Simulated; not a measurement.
**CdSe: density, localisation and related maps**

Input file:

```
crystal:
  lattice:
    - [0.0, 3.0702711986, 3.0702711986]
    - [3.0702711986, 0.0, 3.0702711986]
    - [3.0702711986, 3.0702711986, 0.0]
  atoms:
    - { symbol: Cd, position: [0.0, 0.0, 0.0] }
    - { symbol: Se, position: [0.25, 0.25, 0.25] }
hamiltonian:
  xc: r2scanh
  pseudopotentials: { kind: paw }
kpoints:
  mp_grid: { grid: [4, 4, 4] }
scf:
  occupations: { method: fermi_dirac, width: 0.05 }
output:
  forces: true
  stress: true
  eigenvalues: true
  write_density: true
  write_potential: true
  elf: true
  volumetric_format: npy
```

Launched as:

```sh
dft run input.yaml --threads 2 --pin off --max-ram 5632MiB --backend cpu --events-out ev --progress --plain --runs-dir out
```

Below, planes, directions and counts refer to the conventional cell (a = 6.14 Å, b = 6.14 Å, c = 6.14 Å, α = 90.00°, β = 90.00°, γ = 90.00°).

Space group F-43m; a cell that goes back to a database of computed crystals (as listed there, or changed since), not necessarily the ambient phase.

Level of theory: Kohn-Sham DFT of a periodic cell, r2SCANh, built-in PAW.

Core electrons are frozen (PAW), and the valence fields are smoothed inside the atomic spheres.

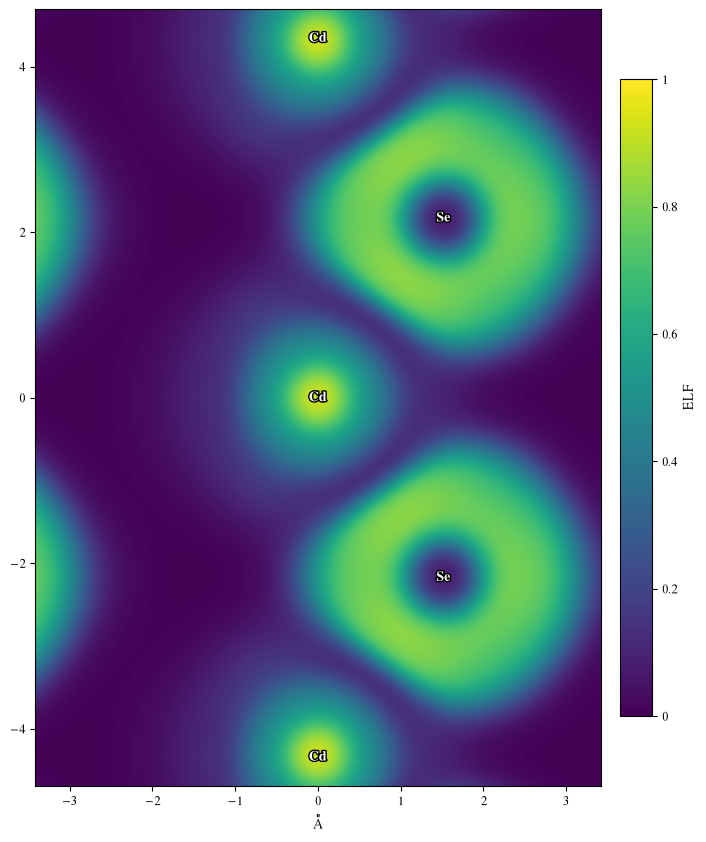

Figure 1. ELF on the (011) plane of the conventional cell.

What do the fields say about this system?

Answer. The section cuts through Cd and Se sites. Cd–Se (2.66 Å): the ELF is about 0.40 at the midpoint and 0.15 at its lowest between the atoms. The features right at Cd lie inside the PAW spheres, where the map follows smoothed inner orbitals and isn't to be read closely.

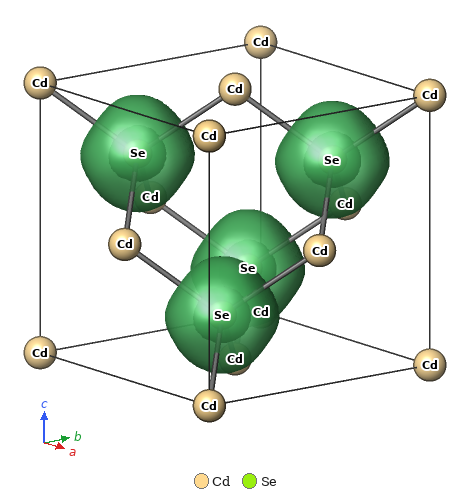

Figure 2. Isosurface of the electron localisation function at 0.7 (green), seen at an oblique angle. Only the valence region is drawn (cores and ρ < 0.01 e/Å³ removed). Sticks mark near contacts.

What do the ELF domains correspond to?

Answer. The surface consists of four regions wrapped around Se (the valence shell of each), counted in one cell of 8 atoms. Any copies at cell faces, edges or corners count once.

Does the calculation give a band gap?

Answer. It is gapped, with a Kohn–Sham gap of 1.6 eV on the k-point mesh, an upper bound to the gap of this method.

Timing: the r2SCANh single point behind this (2 atoms in its input) needed 15 s of wall time on 2 threads of Arm Neoverse V2, with a peak memory of 0.99 GiB. The host was shared, and the program was a development build.
